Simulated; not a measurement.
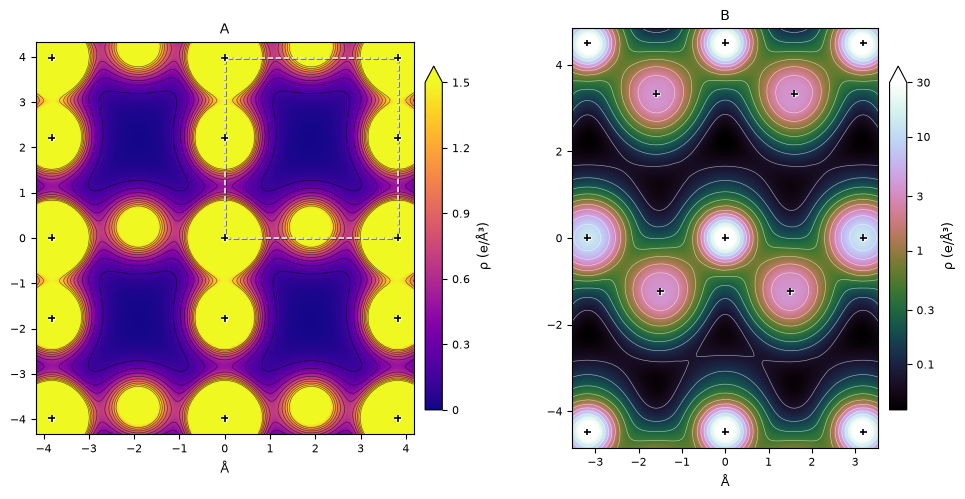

The valence charge density (pseudo) of 2 systems, each on a plane through atoms (crosses mark nuclei in the plane).

All numbers below come from DFT r2SCAN, scalar-relativistic, plane waves, PAW.

System 1: Nb$_{2}$O$_{5}$, the (100) plane of the conventional cell. Space group C2/m; a cell that goes back to a database of computed crystals (as listed there, or changed since), not necessarily the ambient phase.

System 2: Al$_{4}$InGa$_{3}$N$_{8}$, the (100) plane of the conventional cell. Space group I-4m2; a cell that goes back to a database of computed crystals (as listed there, or changed since), not necessarily the ambient phase.

Which map belongs to which system?

Answer. Panel A is system 1, Nb$_{2}$O$_{5}$: the plane holds Nb and O. Nb–O (1.77 Å): ρ is about 1.5 e/Å³ halfway. Panel B is system 2, Al$_{4}$InGa$_{3}$N$_{8}$: the plane holds Ga, In and N. Ga–N (1.94 Å): ρ is about 0.75 e/Å³ halfway.

Of two timed runs behind this (r2SCAN cell relaxation; inputs of 7 to 16 atoms), the shorter took 79 s of wall time and the longer 2.9 min, on 2 threads of Arm Neoverse V2 or Intel Xeon 6975P-C (Granite Rapids). The hosts were shared with other jobs. The program was a development build.
